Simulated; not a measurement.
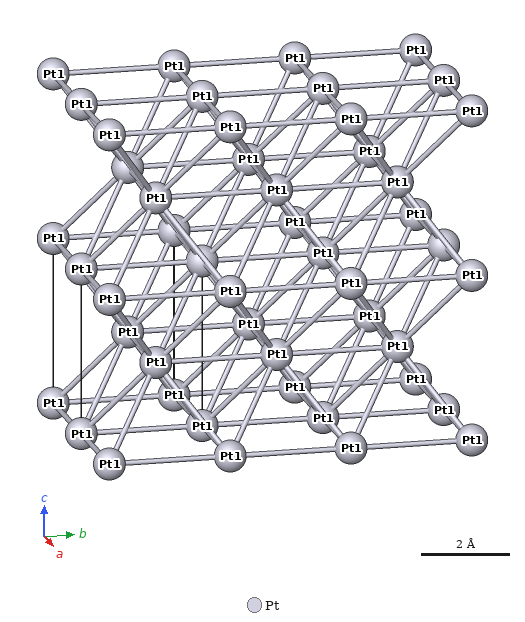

Figure 1. The structure as given in the input (ball-and-stick view of the cell 2 times as large as that of the calculation, set on its symmetry axes, repeated 2 × 3 × 2, seen slightly off an axis; atoms are numbered from 1 in the order of the input). An atom can appear more than once, as a periodic image. Near neighbours in the periodic cell (some may lie outside the picture): Pt has 12 Pt at 2.69 to 2.85 Å.

# What a change does: single-point calculation on Pt

System: Pt (1 atom in the cell).
Method of run A: DFT r2SCAN, scalar-relativistic, plane waves, PAW, no spin polarisation.

The structure derives from an entry of the Crystallography Open Database. Text and figures count atoms from 1; the logs count them from 0 in places.

**Input, run A**
```yaml
crystal:
  lattice:
    - [-0.058737, 1.9579, 1.9579]
    - [1.9579, -0.058737, 1.9579]
    - [1.899163, 1.899163, 0.0]
  atoms:
    - { symbol: Pt, position: [0.0, 0.0, 0.0] }
basis:
  ecutwfc: 500
kpoints:
  mp_grid: { grid: [20, 20, 20] }
hamiltonian:
  xc: r2scan
scf:
  occupations: { method: gaussian, width: 0.15 }
output:
  forces: true
  stress: true
  eigenvalues: true
```

Launched with:
```bash
dft run input.yaml --threads 1 --pin off --max-ram 2560MiB --backend cpu --events-out ev --progress --plain --runs-dir out
```

Hardware: 1 thread of Intel Xeon @ 2.50GHz (Skylake/Cascade Lake), 189 GiB of memory available, shared host.

**Output, shortened to warnings, some set-up lines, iterations and results (run A)**
```
Basis set: ecut = 500 eV, 367 PW (Γ), exchange–correlation on 96×96×80 points (64 copies of the dense FFT grid, shifted against one another)
Symmetry: 8 space group operations
k-points: 1166 of 8000
Initial density: superposition of atomic densities (neutral atoms: chi_scale 0, normalization atom), corrected by the library's trained network
[...]
SCF iter   1: F=—  HF=-12536.775003 eV  |F-HF|=—  |Δ(HF+E_count)|=         —  Δρ=1.42e-2  dr2=2.28e-2  dr2_τ=1.25e-2  ethr=1.77e-3  ⟨swp⟩=5.0  Hψ=82825  notcnv=0
SCF iter   2: F=—  HF=-12536.779286 eV  |F-HF|=—  |Δ(HF+E_count)|=   4.28e-3  Δρ=6.81e-3  dr2=4.50e-3  dr2_τ=6.72e-4  ethr=1.26e-4  ⟨swp⟩=1.1  Hψ=24766  notcnv=0
SCF iter   3: F=—  HF=-12536.779583 eV  |F-HF|=—  |Δ(HF+E_count)|=   2.97e-4  Δρ=1.16e-3  dr2=1.19e-4  dr2_τ=8.39e-6  ethr=2.50e-5  ⟨swp⟩=2.1  Hψ=19987  notcnv=0
SCF iter   4: F=—  HF=-12536.779635 eV  |F-HF|=—  |Δ(HF+E_count)|=   5.24e-5  Δρ=2.21e-4  dr2=5.84e-6  dr2_τ=7.27e-7  ethr=6.63e-7  ⟨swp⟩=2.0  Hψ=20754  notcnv=0
SCF iter   5: F=—  HF=-12536.779635 eV  |F-HF|=—  |Δ(HF+E_count)|=   4.42e-7  Δρ=4.99e-5  dr2=2.15e-7  dr2_τ=2.94e-8  ethr=3.24e-8  ⟨swp⟩=2.8  Hψ=25831  notcnv=0
SCF iter   6: F=-12536.779635 eV  HF=-12536.779635 eV  |F-HF|=2.06e-8  |Δ(HF+E_count)|=   7.68e-8  Δρ=1.98e-5  dr2=2.65e-8  dr2_τ=2.71e-9  ethr=5.56e-10  ⟨swp⟩=5.0  Hψ=65910  …
SCF 1 converged in 6 iterations: F = -12536.779635 eV  dr2 = 2.65e-8
SCF converged after 6 iterations
Free energy (F): -12536.779635 eV
Harris-Foulkes:  -12536.779635 eV  (|F-HF|=2.06e-8)
Internal energy: -12536.762837 eV  (E = F + TS)
E sigma→0 (E₀):  -12536.771236 eV
Entropy (-TS):   -0.016798 eV (-16.798 meV/atom)
Fermi energy:    23.303422 eV
--- Per-component energies (eV) ---
  E_band       = -144.512985
  E_kinetic    = 638.800323
  E_local      = -1460.482048  (includes V_loc(G=0)·N_el)
  E_nonlocal   = 202.041121
  E_hartree    = 544.737382
  E_xc         = -250.546519
  E_vxc        = -338.150974  (∫ρ·V_xc dr)
  E_paw        = -9479.962269  (= ΣΔE_a)
  E_vpaw       = -297.788664  (= ΣTr[D̂ρ^β])
  E_aug_tail   = 0.000158  (compensation charges beyond the density's cutoff)
  E_vtau       = 21.587604  (kinetic-family band-sum trace: ∫τ·v_τ [+ j·A + Jᵃ·Aᵃ] dr)
  E_ewald      = -2731.119490
  E_core_change = -0.231494  (= ΣΔE_core)
  E_smearing   = -0.016798  (= −TS)
  E_closure    = 0.000000  (closes the sum)
  Σ components = -12536.779635   (vs F -12536.779635, Δ=0.00e0)
--- Forces (eV/Å), atoms counted from 1 ---
  atom   1  Pt     0.00000000     0.00000000     0.00000000
  max |Σ_I F_I| component: 9.86e-32 eV/Å
--- Stress (GPa, compression-positive) ---
        7.691960       4.909217       0.000000
        4.909217       7.691960       0.000000
       -0.000000       0.000000       4.102961
  P = ⅓ Tr σ = 6.4956 GPa (64.956 kbar)
```

For run B the input was changed thus:
```diff
-    - [-0.058737, 1.9579, 1.9579]
-    - [1.9579, -0.058737, 1.9579]
-    - [1.899163, 1.899163, 0.0]
+    - [0.022026375, 1.9579, 1.9579]
+    - [1.9579, 0.022026375, 1.9579]
+    - [1.979926375, 1.979926375, 0.0]
```

Predict how the results change.

With the same functional and potentials, run B lies 11.8 meV per atom lower. The pressure goes from 6.50 to 5.54 GPa. The number of SCF iterations is the same.

**Output, shortened to warnings, some set-up lines, iterations and results (run B)**
```
Basis set: ecut = 500 eV, 367 PW (Γ), exchange–correlation on 96×96×96 points (64 copies of the dense FFT grid, shifted against one another)
Symmetry: 8 space group operations
k-points: 1166 of 8000
Initial density: superposition of atomic densities (neutral atoms: chi_scale 0, normalization atom), corrected by the library's trained network
[...]
SCF iter   1: F=—  HF=-12536.786687 eV  |F-HF|=—  |Δ(HF+E_count)|=         —  Δρ=1.39e-2  dr2=2.20e-2  dr2_τ=1.20e-2  ethr=1.77e-3  ⟨swp⟩=5.0  Hψ=82714  notcnv=0
SCF iter   2: F=—  HF=-12536.791096 eV  |F-HF|=—  |Δ(HF+E_count)|=   4.41e-3  Δρ=6.65e-3  dr2=4.31e-3  dr2_τ=6.54e-4  ethr=1.22e-4  ⟨swp⟩=1.1  Hψ=24762  notcnv=0
SCF iter   3: F=—  HF=-12536.791417 eV  |F-HF|=—  |Δ(HF+E_count)|=   3.21e-4  Δρ=1.15e-3  dr2=1.18e-4  dr2_τ=8.01e-6  ethr=2.39e-5  ⟨swp⟩=2.1  Hψ=19963  notcnv=0
SCF iter   4: F=—  HF=-12536.791470 eV  |F-HF|=—  |Δ(HF+E_count)|=   5.20e-5  Δρ=2.09e-4  dr2=5.22e-6  dr2_τ=6.01e-7  ethr=6.54e-7  ⟨swp⟩=2.0  Hψ=20713  notcnv=0
SCF iter   5: F=—  HF=-12536.791470 eV  |F-HF|=—  |Δ(HF+E_count)|=   2.86e-7  Δρ=4.07e-5  dr2=1.24e-7  dr2_τ=1.67e-8  ethr=2.90e-8  ⟨swp⟩=2.7  Hψ=25556  notcnv=0
SCF iter   6: F=-12536.791470 eV  HF=-12536.791470 eV  |F-HF|=1.96e-8  |Δ(HF+E_count)|=   8.25e-8  Δρ=2.01e-5  dr2=2.78e-8  dr2_τ=2.76e-9  ethr=5.56e-10  ⟨swp⟩=4.7  Hψ=59010  …
SCF 1 converged in 6 iterations: F = -12536.791470 eV  dr2 = 2.78e-8
SCF converged after 6 iterations
Free energy (F): -12536.791470 eV
Harris-Foulkes:  -12536.791470 eV  (|F-HF|=1.96e-8)
Internal energy: -12536.773534 eV  (E = F + TS)
E sigma→0 (E₀):  -12536.782502 eV
Entropy (-TS):   -0.017936 eV (-17.936 meV/atom)
Fermi energy:    23.286333 eV
--- Per-component energies (eV) ---
  E_band       = -144.802898
  E_kinetic    = 638.664473
  E_local      = -1459.761253  (includes V_loc(G=0)·N_el)
  E_nonlocal   = 202.037744
  E_hartree    = 544.253526
  E_xc         = -250.501905
  E_vxc        = -338.089750  (∫ρ·V_xc dr)
  E_paw        = -9479.942588  (= ΣΔE_a)
  E_vpaw       = -297.752132  (= ΣTr[D̂ρ^β])
  E_aug_tail   = 0.000149  (compensation charges beyond the density's cutoff)
  E_vtau       = 21.585844  (kinetic-family band-sum trace: ∫τ·v_τ [+ j·A + Jᵃ·Aᵃ] dr)
  E_ewald      = -2731.292185
  E_core_change = -0.231494  (= ΣΔE_core)
  E_smearing   = -0.017936  (= −TS)
  E_closure    = 0.000000  (closes the sum)
  Σ components = -12536.791470   (vs F -12536.791470, Δ=0.00e0)
--- Forces (eV/Å), atoms counted from 1 ---
  atom   1  Pt    -0.00000000     0.00000000    -0.00000000
  max |Σ_I F_I| component: 6.16e-33 eV/Å
--- Stress (GPa, compression-positive) ---
        5.713319      -1.677719      -0.000000
       -1.677719       5.713319      -0.000000
       -0.000000      -0.000000       5.185862
  P = ⅓ Tr σ = 5.5375 GPa (55.375 kbar)
```

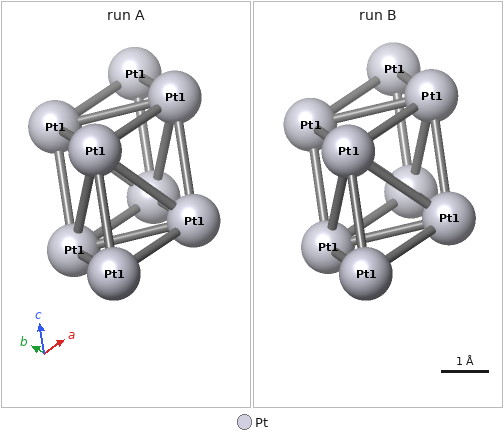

Figure 2. The two input geometries at one scale (ball-and-stick view of the reduced cell, seen slightly off an axis). No atom moves by more than 0.005 Å relative to the cell. Cell: a 2.686 → 2.800 Å (+4.3 %), b = c 2.770 → 2.769 Å (0.0 %), α 62.0° → 59.3°, β 61.0° → 59.6°, γ 61.0° → 59.6°. Volume +0.1 %. Among the contacts that change: Pt1–Pt1 2.686 → 2.800 Å.

**The two runs side by side**

| quantity | run A | run B |
| --- | --- | --- |
| outcome | converged | converged |
| free energy per atom (eV) | −12536.7796 | −12536.7915 |
| energy per atom, smearing taken to zero (eV) | −12536.7712 | −12536.7825 |
| gap on the mesh (eV) | 0.00 | 0.00 |
| pressure (GPa) | 6.50 | 5.54 |
| volume per atom (Å³) | 15.00 | 15.01 |
| largest force (eV/Å) | 0.000 | 0.000 |
| SCF iterations | 6 | 6 |
| irreducible k-points | 1166 | 1166 |
| plane waves at Γ | 367 | 367 |
| wall time (shared host) | 49 s | 56 s |

For both runs: Spin–orbit coupling is left out, which matters for Pt. For run A: The cell is under a pressure of 6.5 GPa at this level, so it is not at its volume of zero pressure. For run B: The cell is under a pressure of 5.5 GPa at this level, so it is not at its volume of zero pressure.
